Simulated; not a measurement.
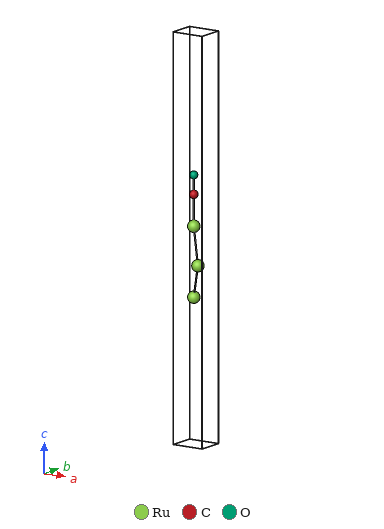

A ball-and-stick picture of a crystal structure, seen slightly off an axis. Atoms at the boundary of the simulation cell (the box) are drawn once for each face, edge or corner they touch. Cell: a = 2.690 Å, b = 2.690 Å, c = 24.402 Å, α = 90.00°, β = 90.00°, γ = 120.00°.

It has the composition Ru3CO. Content of the cell: 3 Ru, 1 C, 1 O (Z = 1). By contacts within bonding range, the coordination numbers are Ru 9 to 12 (mean 10.3), C 2 and O 1.

The structure was taken from a structure as deposited in the Crystallography Open Database, from which, or from its relaxed cell, a slab was cut and an adsorbate added. The atoms were relaxed in a fixed cell with the program, DFT PBEsol, scalar-relativistic, plane waves, PAW, but for one held in place.

Timing: the PBEsol relaxation behind this (5 atoms in its input) took 44 s on one thread of Intel Xeon Platinum 8488C (Sapphire Rapids), with a peak memory of 0.46 GiB. The host was shared, so the time is rough. The program was a development build.
